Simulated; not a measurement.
## TiCo3: band-structure calculation (part 2 of 2)

Continued. System: TiCo3 (Pm-3m, 4 atoms in the cell). Method: DFT r2SCAN, scalar-relativistic, plane waves, PAW, spin-polarised; cutoff 500 eV, 12×12×12 k-mesh, Gaussian smearing of 0.1 eV, collinear spins. The structure derives from an entry of the Crystallography Open Database.

Geometry of the input (Å; fractional positions):
```
3.6047  0.0000  0.0000
0.0000  3.6047  0.0000
0.0000  0.0000  3.6047
Ti 0.0000  0.0000  0.0000
Co 0.0000  0.5000  0.5000
Co 0.5000  0.0000  0.5000
Co 0.5000  0.5000  0.0000
```

### Output, continued
```
--- Forces (eV/Å), atoms counted from 1 ---
  atom   1  Ti    -0.00000000    -0.00000000     0.00000000
  atom   2  Co     0.00000000    -0.00000000     0.00000000
  atom   3  Co    -0.00000000    -0.00000000     0.00000000
  atom   4  Co    -0.00000000    -0.00000000     0.00000000
  max |Σ_I F_I| component: 1.14e-28 eV/Å
--- Stress (GPa, compression-positive) ---
       -2.860494      -0.000000      -0.000000
        0.000000      -2.860494       0.000000
        0.000000       0.000000      -2.860494
  P = ⅓ Tr σ = -2.8605 GPa (-28.605 kbar)
--- Band table (eV; the first three rows and the last of 168) ---
  k-point 0 ↑: bands = ["-81.6730", "-81.6347", "-81.6347", "-43.5733", "-43.5733", "-43.5733", "-43.4225", "-43.4225", "-43.4225", "-43.3921", "-43.3921", "-43.3921", "-40.6942", "-15.8971", "-15.8971", "-15.8971", "9.4064", "12.7834", "12.7834", "12.9252", "13.6115", "13.6115", "13.6115", "15.6717", "15.6717", "15.6717", "16.2539", "16.2539", "16.7012", "17.3067", "17.3067", "17.3067", "19.9631", "19.9631", "20.9472", "20.9472", "20.9472", "21.3731", "21.3731", "21.3731", "28.9979", "29.1411"]
  k-point 1 ↑: bands = ["-81.6724", "-81.6353", "-81.6347", "-43.5718", "-43.5718", "-43.5709", "-43.4230", "-43.4230", "-43.4226", "-43.3952", "-43.3930", "-43.3930", "-40.6934", "-15.9013", "-15.8973", "-15.8973", "9.5014", "12.8173", "12.8398", "12.9620", "13.6403", "13.6481", "13.6481", "15.6394", "15.6917", "15.6917", "16.2204", "16.2581", "16.6691", "17.1815", "17.1815", "17.3068", "19.6291", "19.9271", "20.5552", "20.5552", "20.9021", "21.3657", "21.8968", "21.8968", "29.0130", "29.1066"]
  k-point 2 ↑: bands = ["-81.6707", "-81.6370", "-81.6347", "-43.5677", "-43.5677", "-43.5639", "-43.4244", "-43.4244", "-43.4230", "-43.4042", "-43.3957", "-43.3957", "-40.6912", "-15.9126", "-15.8977", "-15.8977", "9.7819", "12.9000", "13.0025", "13.0727", "13.7242", "13.7576", "13.7576", "15.5457", "15.7455", "15.7455", "16.1235", "16.2673", "16.5748", "16.8559", "16.8559", "17.3070", "18.7640", "19.8271", "20.0980", "20.0980", "20.8308", "21.3457", "22.7195", "22.7195", "28.9084", "29.0007"]
  k-point 83 ↓: bands = ["-79.4868", "-79.4868", "-79.4868", "-41.5001", "-41.4507", "-41.4421", "-41.4421", "-41.4421", "-41.2762", "-41.2762", "-41.2762", "-41.2108", "-41.2108", "-16.7646", "-16.7646", "-16.7646", "13.2937", "13.2937", "13.2937", "14.0464", "16.8814", "16.8814", "16.9933", "16.9933", "16.9933", "17.1784", "17.2328", "17.2328", "17.2328", "17.8186", "17.8186", "17.8186", "19.2221", "19.2221", "19.2221", "20.2667", "20.2667", "20.2667", "20.7529", "20.7529", "26.1120", "26.1120"]
--- Löwdin populations: 4 sites ---
  site symbol       q [e]    m [muB]
     0     Ti     11.8815    -0.9291
     1     Co     16.7654     1.3484
     2     Co     16.7654     1.3484
     3     Co     16.7654     1.3484
  spilling = 0.013052 (of n_electrons = 63.000000)
--- Bader charges: 4 sites ---
  site symbol  charge [e]  shift [e]    m [muB]
     0     Ti      1.3779     0.0039    -0.7594
     1     Co     -0.4593     0.0013     1.2019
     2     Co     -0.4593     0.0013     1.2019
     3     Co     -0.4593     0.0013     1.2019
  estimated error of the sums over rays = 2.8e-4 e
```

### File populations.tsv
```
# site	symbol	l	j	q_up	q_dn
# orbitals = lowdin
# n_electrons = 63.000000
# spilling = 0.013052
0	Ti	0_3S	-	0.964687	0.963056
0	Ti	0_4S	-	0.485644	0.506819
0	Ti	1_3P	-	2.995669	2.996507
0	Ti	2_3D	-	1.030173	1.938896
1	Co	0_3S	-	0.991098	0.991725
1	Co	0_4S	-	0.443740	0.474566
1	Co	1_3P	-	2.997509	2.998057
1	Co	2_3D	-	4.624577	3.244149
2	Co	0_3S	-	0.991098	0.991725
2	Co	0_4S	-	0.443740	0.474566
2	Co	1_3P	-	2.997509	2.998057
2	Co	2_3D	-	4.624577	3.244149
3	Co	0_3S	-	0.991098	0.991725
3	Co	0_4S	-	0.443740	0.474566
3	Co	1_3P	-	2.997509	2.998057
3	Co	2_3D	-	4.624577	3.244149
```

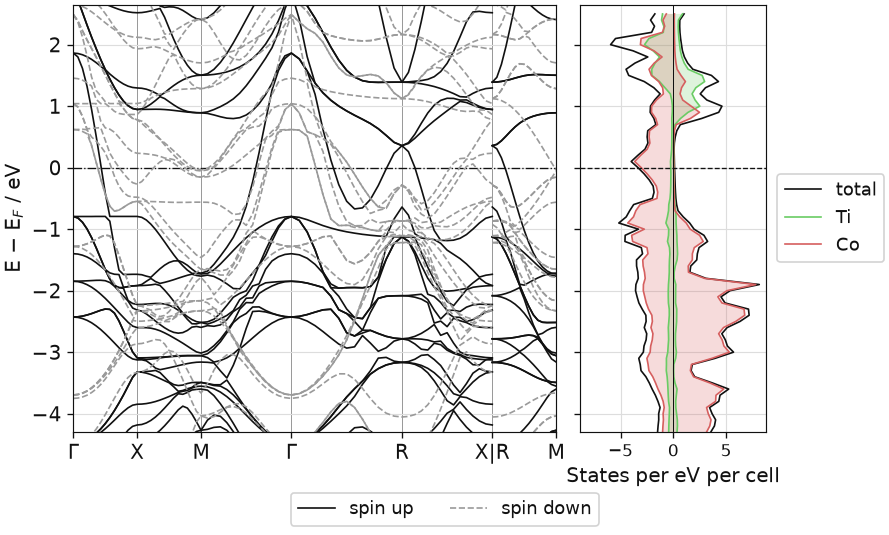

**Figure 1.** Band structure along Γ–X–M–Γ–R–X|R–M and density of states (projected on Löwdin-orthogonalised atomic shells), with energies from the Fermi level. Bands cross the Fermi level: a metal at this level of theory.

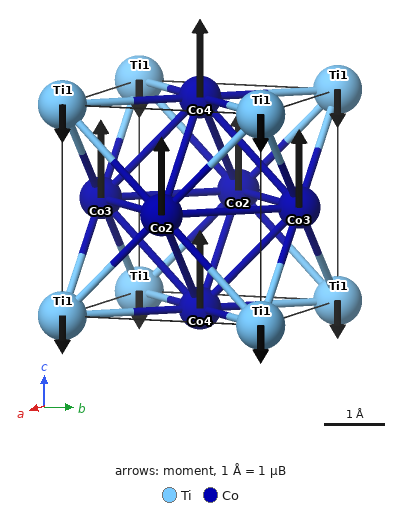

**Figure 2.** Magnetic moments of the sites as black arrows (ball-and-stick view of the cell of the calculation, seen slightly off an axis; atoms are numbered from 1 in the order of the input); small moments hardly show. The run is collinear, so the axis drawn is arbitrary. Site moments: all 3 Co atoms (1.34 μB); Ti1 (−0.66 μB). They are counted near the atoms and needn't add up to the moment of the cell.

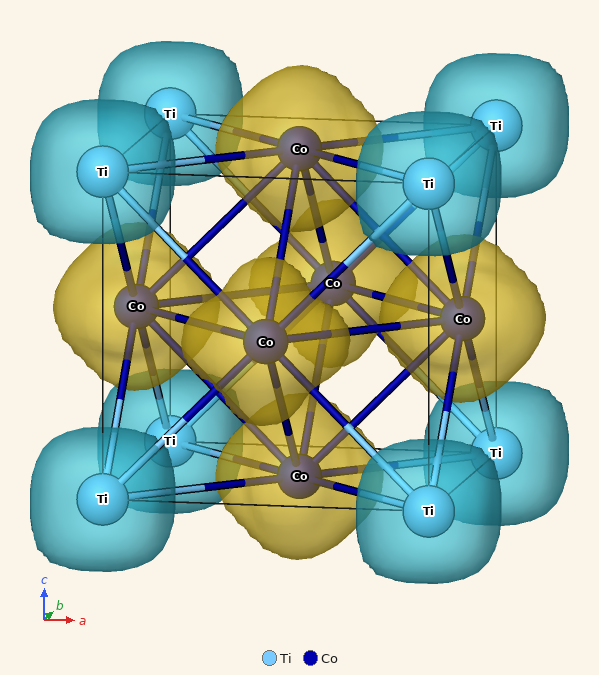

**Figure 3.** Isosurfaces of the spin density at +0.08 (yellow) and −0.08 e/Å³ (cyan), seen slightly off an axis. Sticks mark near contacts. The outline is the cell set on symmetry axes of the magnetic structure. The largest spin moments sit on Ti: −0.7 μB; Co: +1.3 μB (×3) in one cell of 4 atoms: ferrimagnetic. The cell of the calculation (4 atoms) carries 2.8 μB net. The fields are those of the smooth PAW valence density.

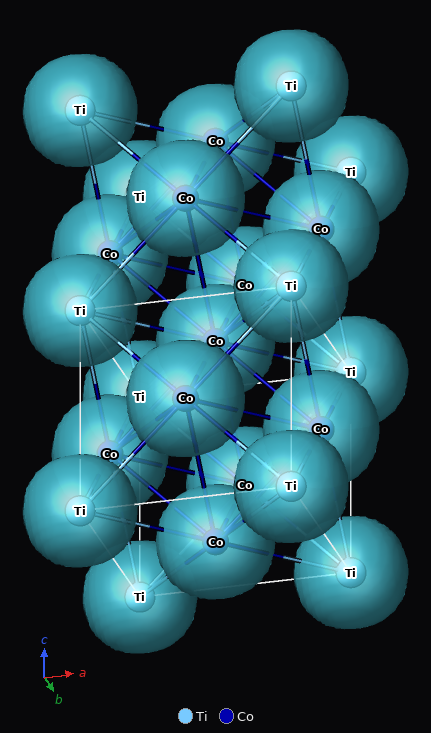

**Figure 4.** Isosurface of the valence electron density at 0.5 e/Å³ (cyan), seen at an oblique angle. Sticks mark near contacts. The outline is the cell set on symmetry axes of the magnetic structure. At this value the density breaks into separate islands; it holds about 85 % of the electrons treated as valence (semicore included). It is pinched off along the Ti–Co (2.55 Å) and Co–Co (2.55 Å) contacts. On the grid the lowest density along these lines, outside the cores, is 0.29 e/Å³ (Ti–Co, 2.55 Å) and 0.33 e/Å³ (Co–Co, 2.55 Å).

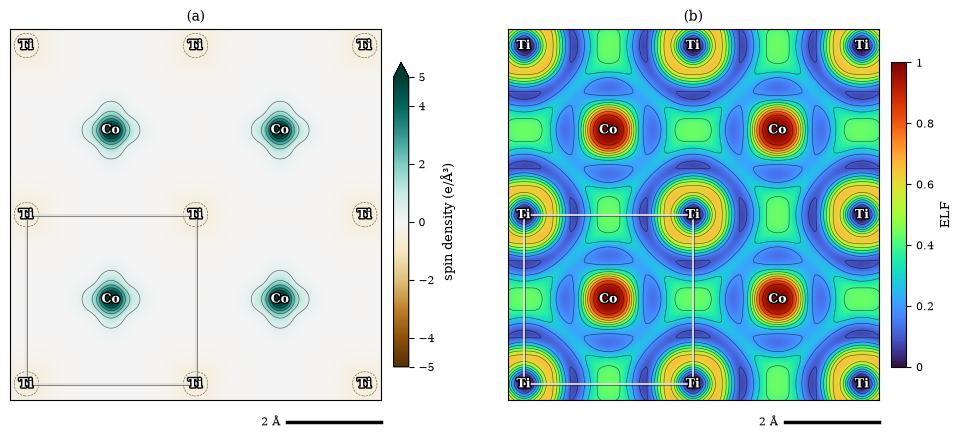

**Figure 5.** (a) spin density (up minus down); (b) ELF on the (010) plane of the conventional cell of the magnetic structure. The plane passes through Ti and Co nuclei. Ti–Co (2.55 Å): the ELF is about 0.25 at the midpoint (no localised pair between them). The strong features right at Ti and Co lie inside the PAW spheres (semicore, d or f shells) and say nothing about bonding. The largest spin moments sit on Ti: −0.7 μB; Co: +1.3 μB (×3) in one cell of 4 atoms: ferrimagnetic. The cell of the calculation (4 atoms) carries 2.8 μB net.

### Summary

| quantity | value |
| --- | --- |
| outcome | converged |
| space group (tolerance 0.01 Å) | Pm-3m (221) |
| electrons treated | 63 |
| free energy | −17899.6994 eV |
| Fermi energy | 18.101 eV |
| gap on the k-point mesh | none (metallic) |
| net moment of the cell | 2.85 μB |
| integrated absolute moment | 5.32 μB |
| pressure | −2.86 GPa |
| largest force (length of the vector) | under 0.001 eV/Å |
| wall time | 3.2 min |
| peak memory | 0.82 GiB |

The electronic state found may not be the lowest one. Notes on the run: no lower state was ruled out.

Hardware used: one thread of AMD EPYC 7R43 (Zen 3). The host was shared with other jobs. The program was a development build.
